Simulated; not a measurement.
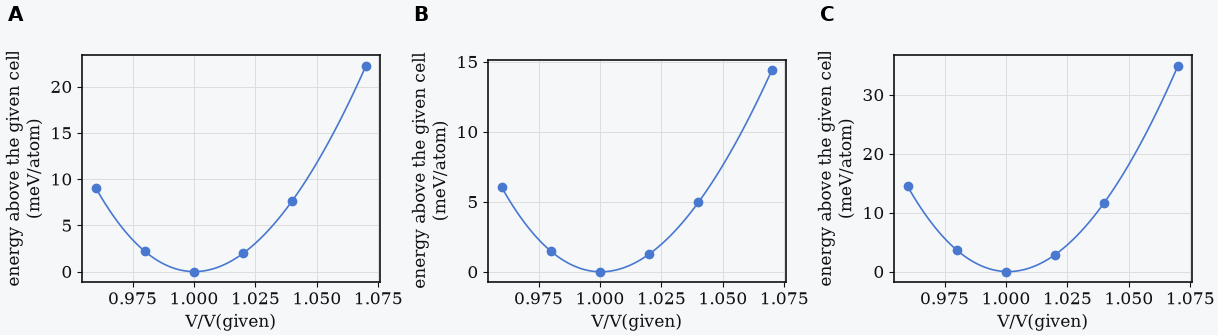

Each panel shows the energy above the given cell against V/V(given) for one of these solids: CuCl, F-43m (No. 216), 19.2 Å³/atom; HfC, F-43m (No. 216), 15.9 Å³/atom; ZnCu, Pm-3m (No. 221), 12.4 Å³/atom.

How it was computed, with an electronic-structure code: plane-wave density functional theory, PAW datasets, Gaussian smearing 0.05 eV: equation of state, the given cell scaled in volume with shape and atoms relaxed at each volume; third-order Birch-Murnaghan fit. Level: r2SCAN, no spin polarisation.

**Which panel belongs to which solid?**

A is ZnCu (energy above the given cell from 0.00 meV/atom to 22.27 meV/atom, V0 12.45 Å³/atom, B0 134 GPa); B is CuCl (energy above the given cell from 0.00 meV/atom to 14.42 meV/atom, V0 19.22 Å³/atom, B0 56.9 GPa); C is HfC (energy above the given cell from 0.00 meV/atom to 34.94 meV/atom, V0 15.88 Å³/atom, B0 164 GPa).

Time and hardware: 18 of the runs behind this (r2SCAN single point; inputs of 2 atoms) took 0.94 to 31 s of wall time each (median 1.5 s), on 2 to 4 threads of Arm Neoverse V1 or Intel Xeon 6975P-C (Granite Rapids). The hosts were shared, and the program was a development build.
